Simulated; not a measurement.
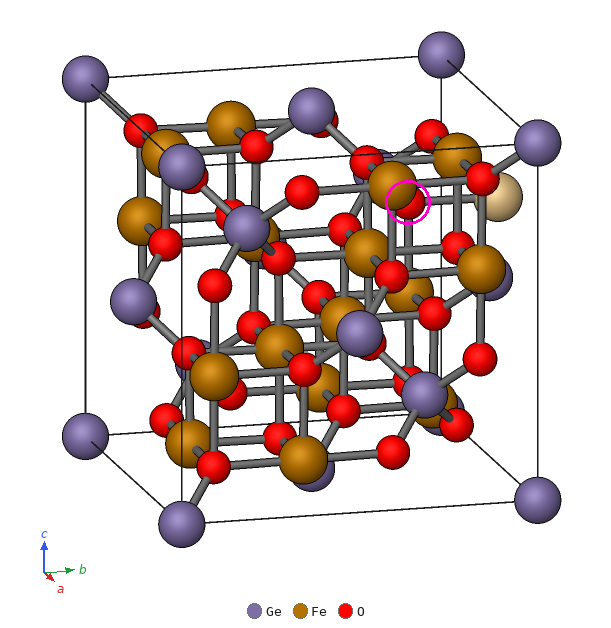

View slightly off an axis, drawn as a ball-and-stick model. The edges of the drawn cell (a repeat of the simulation cell) are marked. The neighbours of the ringed atom that lie outside the box are added in fainter colours.

Size of the cell: a = 8.27 Å, b = 8.31 Å, c = 8.31 Å, α = 90.00°, β = 90.00°, γ = 90.00°.

The composition is Fe$_{2}$GeO$_{4}$.

Q: Which atoms are bonded to Fe?

A: Each Fe has six O in an octahedral arrangement at about 2.1 Å.

Q: What is Ge bonded to?

A: Four O in a tetrahedral arrangement at about 1.8 Å.

Q: What is the topology of the bonding, in broad terms?

A: The bonds build a three-dimensional framework.

Q: Name the symmetric structure of which this is a distorted version.

A: Strictly the space group is I4_1/amd (No. 141, within 0.01 Å). It is a distorted form of a face-centred cubic structure, space group Fd-3m (No. 227) within 0.25 Å: spinel.

The structure was taken from a structure as deposited in the Crystallography Open Database, scaled to 97.1 % of the listed volume. It is drawn as it came out of a relaxation with the program, DFT, PAW plane waves, PBE+U.

At this level of theory the cell isn't at rest (compressed, at 20 GPa), so its distances can differ from those at equilibrium, the more so the softer the solid.

Timing: the run behind this (14 atoms in its input) took 9.5 min on 2 threads of Arm Neoverse V2. The command was `dft run input.yaml --threads 2 --pin off --max-ram 4096MiB --backend cpu --events-out ev --progress --plain --runs-dir out`. The host was shared, so the time is rough. The program was a development build.
